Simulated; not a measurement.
System: MgS.

Space group P6_3mc. The cell comes from a database of computed structures, not from a measurement.

Input

```
crystal:
  lattice:
    - [4.0346224068, 0.0, 0.0]
    - [-2.0173112034, 3.494085499, 0.0]
    - [0.0, 0.0, 6.43229418]
  atoms:
    - { symbol: Mg, position: [0.66666667, 0.33333333, 0.49575485] }
    - { symbol: Mg, position: [0.33333333, 0.66666667, 0.99575485] }
    - { symbol: S, position: [0.33333333, 0.66666667, 0.37924415] }
    - { symbol: S, position: [0.66666667, 0.33333333, 0.87924415] }
basis:
  ecutwfc: 420
  fft_grid_basis: typed
kpoints:
  mp_grid: { grid: [9, 9, 6] }
hamiltonian:
  xc: pbe
  pseudopotentials: { kind: paw }
scf:
  occupations: { method: gaussian, width: 0.05 }
output:
  forces: true
  stress: true
  eigenvalues: true
  bader: true
  write_density: true
  volumetric_format: npy
  elf: true
```

Launched as:

```sh
dft run input.yaml --threads 1 --pin off --max-ram 2560MiB --backend cpu --events-out ev --progress --plain --runs-dir out
```

The picture shows the conventional cell (a = 4.03 Å, b = 4.03 Å, c = 6.43 Å, α = 90.00°, β = 90.00°, γ = 120.00°).

Method: DFT PBE, scalar-relativistic, plane waves, PAW.

Question: How does the converged density differ from a superposition of free atoms?

Answer: Mg–S (2.45 Å): Δρ is +0.09 e/Å³ at the midpoint.
Over the whole cell, outside the masked cores, the largest gain, 0.13 e/Å³, lies 0.9 Å from a sulfur nucleus, and the largest loss lies at the edge of the masked core of Mg.
The rearranged charge, half the integral of |Δρ|, is about 0.25 e an atom.
Bader charges: Mg +1.64 and S −1.64 e.

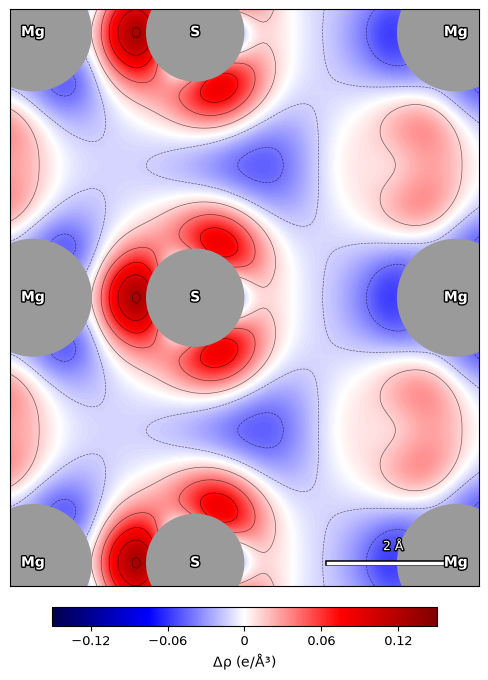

Computed deformation density: a map on the (11̄0) plane of the conventional cell, with grey discs over the atomic cores.

Cores are masked to 0.9 Å (Mg) and 0.7 Å (S).

The plotted fields are those of the smooth pseudo-waves, so they aren't physical inside the PAW spheres.

Cost of the run: 60 s on 1 thread of Arm Neoverse N1 (shared host), peak memory 0.37 GiB.
